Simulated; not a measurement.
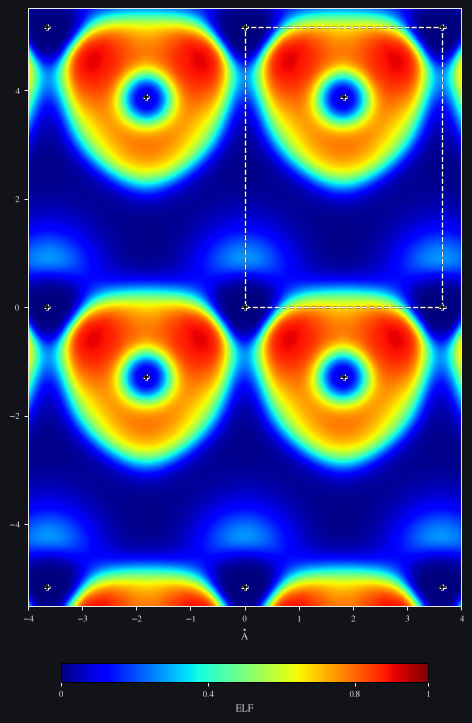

The ELF on a plane through atoms (crosses mark nuclei in the plane).

Theory: DFT r2SCAN, scalar-relativistic, plane waves, PAW.

Candidates:
A. BeSe, a = 6.26 Å, b = 3.65 Å, c = 3.65 Å, α = 90.00°, β = 124.49°, γ = 90.00°. Space group Cm; a cell that goes back to a database of computed crystals (as listed there, or changed since), not necessarily the ambient phase.
B. Sr, a = 3.89 Å, b = 3.89 Å, c = 6.51 Å, α = 90.00°, β = 90.00°, γ = 120.00°. Space group P6₃/mmc; computed pressure about 5 GPa in this cell.

Which system is this?

Candidate A: BeSe on the (101̄) plane of the conventional cell, which holds Be and Se. Be–Se (2.24 Å): the ELF peaks at about 0.90 between the atoms (a polar covalent bond).

Of two timed runs behind this (inputs of 2 to 4 atoms), the shorter took 2.9 min of wall time and the longer 3.1 min, on one thread (processor not recorded). Among them: r2SCAN relaxation, 3.1 min. The program was a development build.
